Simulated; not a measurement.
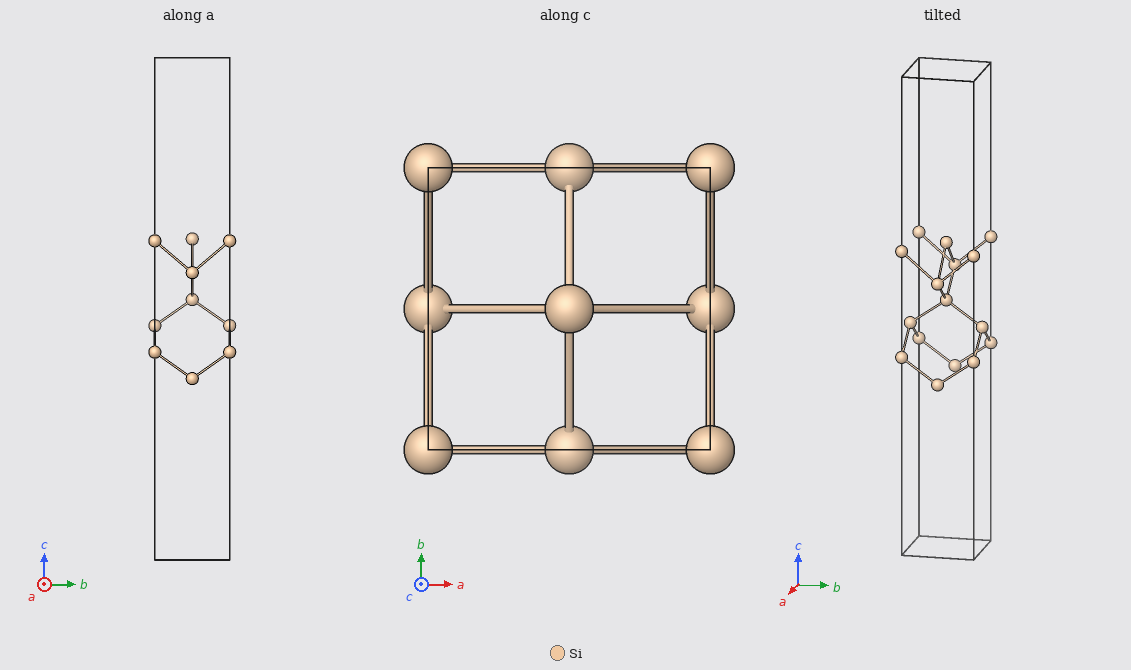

The image is a ball-and-stick drawing of a crystal, viewed along the a axis, along the c axis and slightly off an axis. The wireframe shows the simulation cell.

Explain the picture.

- The element is silicon.
- The cell holds seven atoms.
- Counting contacts within bonding distance, the coordination numbers are Si 2 to 6 (mean 3.4).

The initial geometry was a structure based on an entry of the Crystallography Open Database, from which, or from its relaxed cell, a slab was cut and an adsorbate added. The atoms were relaxed in a fixed cell with the program, DFT PBEsol, scalar-relativistic, plane waves, PAW, but for three held in place.

The PBEsol relaxation behind this (7 atoms in its input) took 6.8 min of wall time on one thread of Intel Xeon 6975P-C (Granite Rapids), with a peak memory of 0.75 GiB. The host was shared with other jobs. The program was a development build.
